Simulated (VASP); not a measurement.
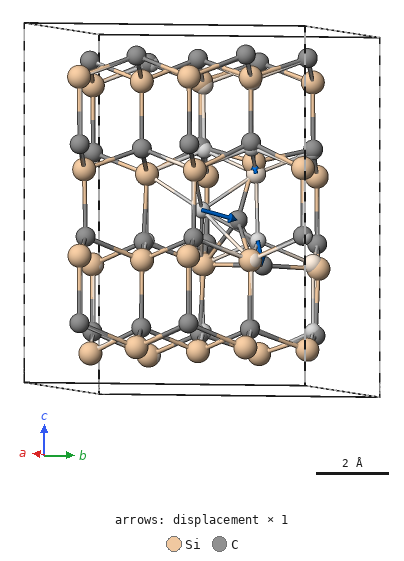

A relaxation of a defect cell of composition Si₂₈C₂₉. The starting structure is drawn faded, the final one solid; blue arrows show the displacements, at their true length.

A ball-and-stick model of the cell of the calculation (origin shifted), seen from a free direction.

The run lets the atoms move in a fixed cell.

Level of theory: Kohn-Sham DFT of a periodic cell, PBE, VASP PAW PBE potentials, recommended (VASP).

The input:
```
PREC = Normal
ENCUT = 450
EDIFF = 1E-6
ISMEAR = 0
SIGMA = 0.01
LREAL = Auto
LASPH = True
NELM = 80
ALGO = Normal
ISIF = 2
LWAVE = False
LCHARG = False
GGA = PE
IBRION = 2
NSW = 70
EDIFFG = -0.025
ICORELEVEL = 1
NELECT = 230.0
ISYM = 0
KPAR = 4
NCORE = 2
```

Launched with:
```bash
cat potpaw_PBE.64/Si/POTCAR potpaw_PBE.64/C/POTCAR > POTCAR
mpirun -np 8 vasp_std > vasp.out
```

**Which element moves most?**

Carbon: up to 1.12 Å, against 0.33 Å for silicon.

**What did the optimiser do to the structure, and how much energy did it gain?**

Over 66 geometry steps the energy falls by 4.502 eV per cell of the calculation. Largest force component: 2.7 eV/Å at the start, 0.014 eV/Å at the end. The atom that moves furthest is a C atom (1.12 Å roughly along [−1 3 −1]). By element the largest moves are C 1.12 Å, Si 0.33 Å. The cell stays as it was. Among the contacts that change: C–Si 1.886 → 2.914 Å, C–Si 2.090 → 2.911 Å, C–Si 2.401 → 3.217 Å, C–C 2.016 → 2.755 Å. Near contacts open, among them: C–Si (1.89 → 2.91 Å), C–Si (2.09 → 2.91 Å), C–Si (2.17 → 2.90 Å). Among the angles between lasting bonds that change: Si–C–C 58.3° → 130.6°, C–Si–C 167.6° → 119.3°, Si–C–C 172.4° → 124.2°.

Limits of the set-up: the periodic images lie only 8.2 Å apart, so the values are limited by the cell's size.

Time and hardware: the PBE relaxation behind this (57 atoms in its input) took 61 min (wall time) on 8 MPI ranks of Intel Xeon Platinum 8259CL (Skylake/Cascade Lake). The host was shared with other jobs, which can slow a run.
